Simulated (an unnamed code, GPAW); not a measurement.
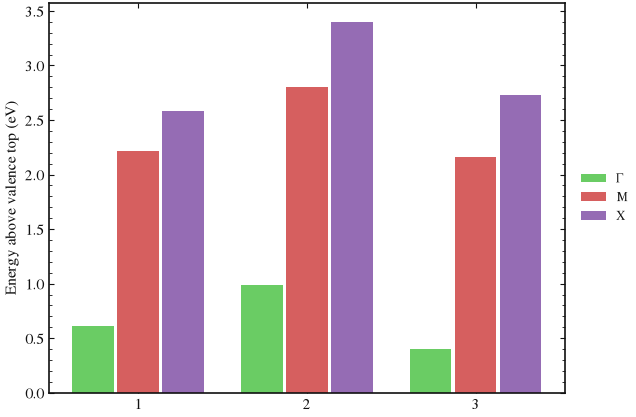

Lowest conduction level at each named k point, counted from the valence-band top at Γ, by several methods on one cell of InGaAs₂, space group P-4m2 (No. 115), 4 atoms in the cell; a = 4.225 Å, c = 5.962 Å (tetragonal axes). All runs are without spin-orbit coupling and carry no moments.

### Which column is which method? They are PBE0, HSE06 and TB-mBJ.

1 is TB-mBJ; 2 is PBE0; 3 is HSE06.

```csv
method,program,Γ (eV),M (eV),X (eV)
HSE06,unnamed code,0.40,2.16,2.73
TB-mBJ,GPAW,0.61,2.22,2.58
PBE0,unnamed code,0.99,2.80,3.40
```

### Does PBE0 shift these levels rigidly from HSE06?

The shifts are +0.59 eV at Γ, +0.64 eV at M and +0.67 eV at X: a spread of 0.08 eV on a mean of 0.63 eV, so one shift describes them well.

Settings. HSE06: unnamed-code PAW, 4×4×3 k mesh in the self-consistent step, 420 eV cutoff, Fermi-Dirac smearing of 0.05 eV (unnamed code). TB-mBJ: GPAW PAW data sets for LDA (gpaw-data 1.2.1), 6×6×4 k mesh, 600 eV cutoff, Fermi-Dirac smearing of 0.05 eV (GPAW). PBE0: unnamed-code PAW, 4×4×3 k mesh in the self-consistent step, 420 eV cutoff, Fermi-Dirac smearing of 0.05 eV (unnamed code).

These are three of the 8 methods that were run on this cell. The runs come from different programs and meshes, which adds differences of its own. Spin-orbit coupling is left out, which matters for In and As. The PAW data sets were made with another functional. The cell comes from a database of computed structures, and whether it is the stable form of this composition wasn't checked. HSE06 and PBE0: the k mesh is thin for exact exchange. TB-mBJ: this is a model potential built to give gaps, with no total energy.

Wall-clock times with 4 atoms in the input: unnamed code (2 runs), 48 to 63 s each on 2 threads of Arm Neoverse V1. The times give a sense of scale. The hosts were shared, and the unnamed code was a development build.
